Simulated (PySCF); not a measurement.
## A series of single points on Sn

System: Sn (Fd-3m, 2 atoms in the cell).
Method: Kohn-Sham DFT of a periodic cell in Gaussian orbitals, PBE, DZVP-MOLOPT-SR/GTH-PBE, no spin polarisation (PySCF 2.14.0).

The 7 runs differ only in the geometry, by an even scaling of the cell at fixed fractional positions. The structure derives from an entry of the Crystallography Open Database.

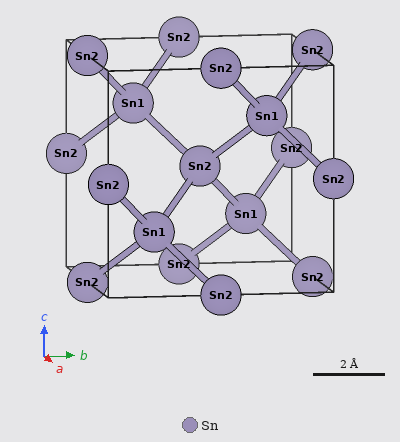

Figure 1. The structure of run 4 (ball-and-stick view of the cell 4 times as large as that of the calculation, set on its symmetry axes, seen slightly off an axis; atoms are numbered from 1 in the order of the input).

### Input of run 4
```python
import json
import numpy as np
from pyscf.pbc import gto, scf, dft, df

cell = gto.Cell()
cell.a = '''
  0.0000000000    3.2333428000    3.2333428000
  3.2333428000    0.0000000000    3.2333428000
  3.2333428000    3.2333428000    0.0000000000'''
cell.atom = '''
Sn   4.8500142000    4.8500142000    4.8500142000
Sn   3.2333428000    3.2333428000    3.2333428000'''
cell.unit = 'A'
cell.basis = 'DZVP-MOLOPT-SR-GTH-q4'
cell.pseudo = 'GTH-PBE-q4'
cell.ke_cutoff = 50  # hartree
cell.exp_to_discard = 0.02
cell.precision = 1e-08
cell.space_group_symmetry = True
cell.symmorphic = False
cell.max_memory = 2940  # MB
cell.verbose = 4
cell.build()

res = {}
kpts = cell.make_kpts([7, 7, 7], space_group_symmetry=True, time_reversal_symmetry=True)
cell.space_group_symmetry = False  # the mesh holds the operations; no search on the supercells of the integral code
mf = dft.KRKS(cell, kpts, xc='pbe')
mf = mf.multigrid_numint()
mf = mf.smearing(sigma=0.00183747, method='fermi')  # hartree
mf.conv_tol = 1e-07
mf.max_cycle = 60

mf.kernel()
res.update(converged=bool(mf.converged), e_tot=mf.e_tot, nelec=cell.nelectron, nao=cell.nao, mesh=list(map(int, cell.mesh)), a=cell.lattice_vectors().tolist(), coords=cell.atom_coords().tolist(),
           mo_energy=[np.real(x).tolist() for x in mf.mo_energy], mo_occ=[np.real(x).tolist() for x in mf.mo_occ])
res.update(e_free=mf.e_free, e_zero=mf.e_zero)
res.update(kpts=kpts.kpts_scaled_ibz.tolist(), weights=kpts.weights_ibz.tolist())
res['parts'] = {k: float(np.real(v)) for k, v in mf.scf_summary.items() if np.isscalar(v)}
json.dump(res, open('results.json', 'w'))
if not mf.converged:
    raise SystemExit('SCF not converged')

print('levels (eV)')
for i, kp in enumerate(res['kpts'][:40]):
    print('k %7.4f %7.4f %7.4f  ' % tuple(kp), ' '.join('%.3f' % (x * 27.211386) for x in res['mo_energy'][i][:9]))

mf = mf.to_khf()  # unfold to the whole mesh
kpts = mf.kpts
# Mulliken populations
dm, s = np.asarray(mf.make_rdm1()), np.asarray(mf.get_ovlp())
sites = cell.aoslice_by_atom()[:, 2:]
tot = np.einsum('kij,kji->i', dm, s).real / len(kpts)
res['mulliken'] = [cell.atom_charge(i) - tot[a0:a1].sum() for i, (a0, a1) in enumerate(sites)]
print('Mulliken charges', np.round(res['mulliken'], 5))

# density of states, Gaussians of 0.15 eV
e = np.asarray(mf.mo_energy).real.reshape(1, -1) * 27.211386
ef = mf.get_fermi()
ef = np.max(ef) * 27.211386
x = np.arange(-15, 10.01, 0.1) + round(ef, 1)
dos = np.exp(-((x[:, None, None] - e) / 0.15) ** 2 / 2).sum(-1).T / (0.15 * np.sqrt(2 * np.pi) * len(kpts)) * 2
res.update(dos_e=x.tolist(), dos=dos.tolist())
for a, b in zip(x[::5], dos.T[::5]):
    print('%8.2f' % a, ' '.join('%9.4f' % y for y in b))

# density on a uniform mesh
grids = dft.gen_grid.UniformGrids(cell)
grids.mesh = [25, 25, 25]
grids.build()
ni = dft.numint.KNumInt()
rho = [ni.get_rho(cell, x, grids, kpts) for x in [dm]]
np.save('rho.npy', np.reshape(rho, (-1, *grids.mesh)))
res['done'] = True
json.dump(res, open('results.json', 'w'))
```

Command:
```bash
OMP_NUM_THREADS=2 python -u run.py > log
```

Run 3 has the same physical settings and fractional positions; its lattice vectors (Å) are:
```
   0.000000    3.211642    3.211642
   3.211642    0.000000    3.211642
   3.211642    3.211642    0.000000
```

### Results, with one run withheld

```tsv
run	volume per atom (Å³)	free energy per atom, from the lowest run given (meV)
1	31.775	109.45
2	32.451	79.11
3	33.127	?
4	33.803	34.42
5	34.479	19.04
6	35.155	7.70
7	35.831	0.00
```

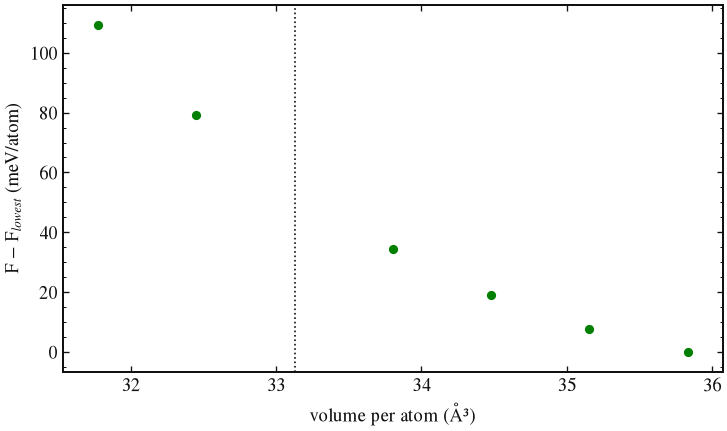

Figure 2. Free energy per atom of the runs given; the dotted line marks run 3.

What should run 3 give?

A cubic polynomial in V^(−2/3) (the Birch–Murnaghan form), fitted to the 6 runs given, misses them by under 0.01 meV per atom. With x = V^(−2/3) − 0.09554 Å⁻², it reads F = 32.889 + 13488 x + 1.1944e+06 x² + 3.4148e+06 x³ (meV per atom). At run 3 it gives 54.28 meV per atom, and the run itself gives 54.28. The fit has no minimum inside this range.

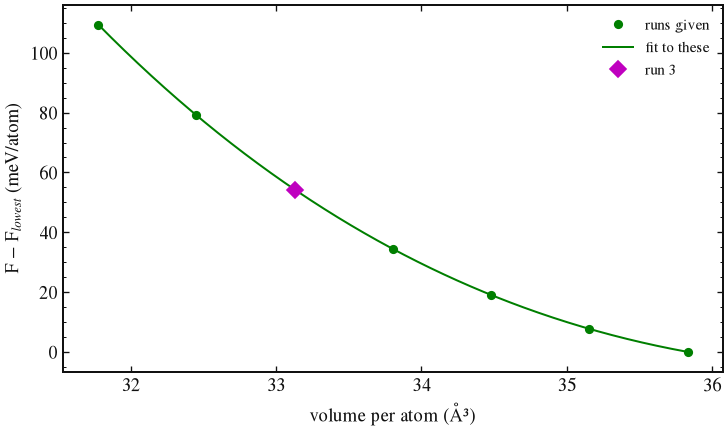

Figure 3. The fit and the withheld run.

### Output, shortened to warnings, some set-up lines, iterations and results (run 3)
```
k-points in IBZ                         weights
[...]
cycle= 1 E= -6.97965002859413  delta_E= -0.0924  |g|= 0.0463  |ddm|= 10.9
cycle= 2 E= -6.97980376680175  delta_E= -0.000154  |g|= 0.00838  |ddm|= 0.551
cycle= 3 E= -6.97980734810317  delta_E= -3.58e-06  |g|= 0.000159  |ddm|= 0.0775
cycle= 4 E= -6.97980733835439  delta_E= 9.75e-09  |g|= 4.94e-07  |ddm|= 0.00108
    sigma = 0.00183747  Optimized mu = 0.174735446395  entropy = 0.0306122100503
nelec by numeric integration = 7.999999999990257
    Total E(T) = -6.97980733839149  Free energy = -6.97986358740909  E0 = -6.97983546290029
Extra cycle  E= -6.97980733839149  delta_E= -3.71e-11  |g|= 1.77e-08  |ddm|= 2.92e-06
converged SCF energy = -6.97980733839149
levels (eV)
k  0.0000  0.0000  0.0000   -6.014 4.426 4.791 4.791 4.791 6.932 6.932 6.932 12.977
k  0.5714  0.5714 -0.0000   -3.681 -1.969 2.239 2.239 5.332 5.803 12.528 12.528 14.157
k  0.5714  0.5714  0.5714   -4.529 -1.417 3.601 3.601 4.850 8.010 8.010 12.314 14.224
k  0.7143  0.7143  0.0000   -4.964 0.058 2.818 2.818 5.557 6.854 10.366 10.366 11.567
k  0.7143  0.7143  0.2857   -3.658 -2.003 1.299 2.703 5.963 8.918 10.003 10.373 12.626
k  0.7143  0.7143  0.4286   -4.126 -1.418 1.267 3.177 6.278 9.439 9.721 9.907 12.062
k  0.7143  0.7143  0.7143   -5.256 0.161 3.903 3.903 5.123 7.961 7.961 10.374 12.434
k  0.8571  0.4286  0.4286   -2.991 -2.711 1.625 2.288 5.591 6.610 12.118 12.223 13.616
k  0.8571  0.5714  0.2857   -3.265 -2.354 1.231 2.083 7.041 8.985 9.528 9.617 13.083
k  0.8571  0.5714  0.4286   -3.552 -2.061 1.669 2.013 6.659 6.937 10.013 11.866 13.780
k  0.8571  0.5714  0.5714   -4.292 -1.143 2.032 2.570 5.822 7.008 10.285 10.839 13.989
k  0.8571  0.7143  0.4286   -3.998 -1.628 1.531 2.689 7.002 7.863 9.387 10.602 12.418
k  0.8571  0.7143  0.5714   -4.743 -0.461 2.054 3.106 6.972 7.202 8.812 10.148 12.351
k  0.8571  0.8571  0.0000   -5.751 2.276 3.884 3.884 6.349 6.743 8.214 8.214 11.283
k  0.8571  0.8571  0.1429   -5.302 0.624 3.205 3.371 6.381 7.099 8.987 9.183 11.662
k  0.8571  0.8571  0.2857   -4.574 -1.052 2.559 3.164 6.106 7.787 8.965 10.049 14.022
k  0.8571  0.8571  0.4286   -4.204 -1.671 2.229 3.315 5.993 8.040 8.626 11.824 12.953
k  0.8571  0.8571  0.5714   -4.837 -0.537 2.318 3.775 6.125 8.230 8.338 10.212 11.793
k  0.8571  0.8571  0.7143   -5.496 1.142 3.024 4.342 6.172 7.568 7.896 9.147 11.430
k  0.8571  0.8571  0.8571   -5.818 2.339 4.428 4.428 5.485 7.413 7.413 8.064 12.352
Mulliken charges [ 0. -0.]
```

Run times: 7 timed runs behind this (inputs of 2 atoms) took 5 to 5.8 min of wall time each (median 5.3 min), on 2 threads of Intel Xeon at 2.5 GHz (Skylake/Cascade Lake). The hosts were shared with other jobs, which can slow a run.
